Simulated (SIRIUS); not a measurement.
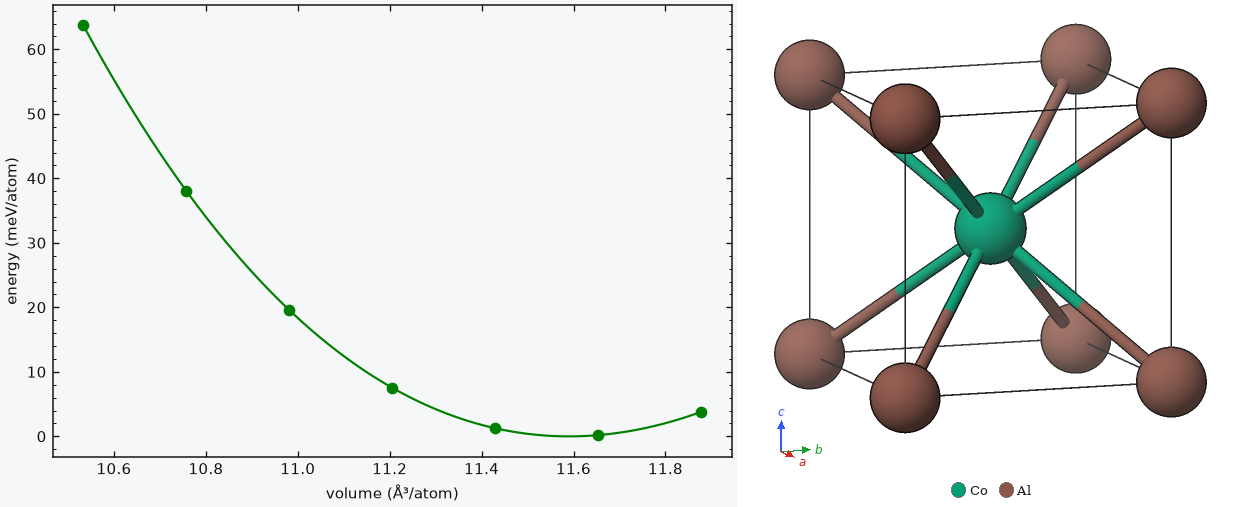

The picture above shows the energy against volume for AlCo, space group Pm-3m (No. 221). The conventional cell is drawn beside the plot.

Starting cell:
```yaml
crystal:
  lattice:
    - [2.81940, 0.00000, 0.00000]
    - [0.00000, 2.81940, 0.00000]
    - [0.00000, 0.00000, 2.81940]
  atoms:
    - { symbol: Co, position: [0.50000, 0.50000, 0.50000] }
    - { symbol: Al, position: [0.00000, 0.00000, 0.00000] }
```

Method: all-electron LAPW DFT, collinear spins; energies at scaled volumes of the given cell, shape and fractions fixed, counted from the fit's minimum, third-order Birch-Murnaghan fit (SIRIUS 7.12.0). Level: PBE, collinear spin.

```json
{"setting": "k mesh", "value": "9×9×9"}
{"setting": "occupations", "value": "Fermi–Dirac"}
{"setting": "smearing width", "value": "0.05 eV"}
{"setting": "potentials", "value": "all electron FP LAPW"}
{"setting": "program settings", "value": "basis apw+lo standard, gk cutoff 3.88 1/bohr, pw cutoff 20 1/bohr"}
```

This calculation gives: equilibrium volume 11.59 Å³/atom and bulk modulus 178 GPa.

Now Al is replaced by Be on all its sites, which gives BeCo in the same structure. The second calculation uses k mesh 10×10×10. Predict the effect.

The equilibrium volume falls from 11.59 to 8.69 Å³/atom (−25 %) and the bulk modulus rises from 178 to 199 GPa (+12 %).

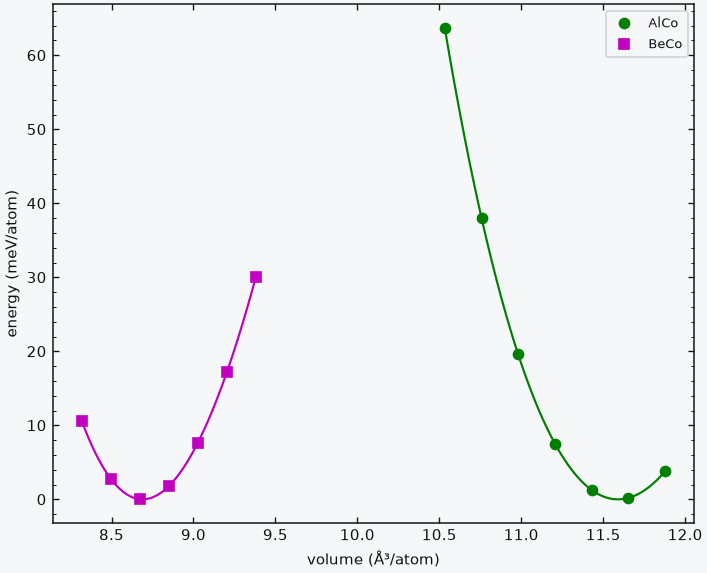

The two results together.

V0 and the bulk modulus come from third-order Birch–Murnaghan fits.

Run times: of two timed runs behind this (PBE equation of state; inputs of 2 atoms), the shorter took 6.8 min of wall time and the longer 8.2 min, on one thread of Arm Neoverse V1 or Arm Neoverse V2. The hosts were shared with other jobs, which can slow a run.
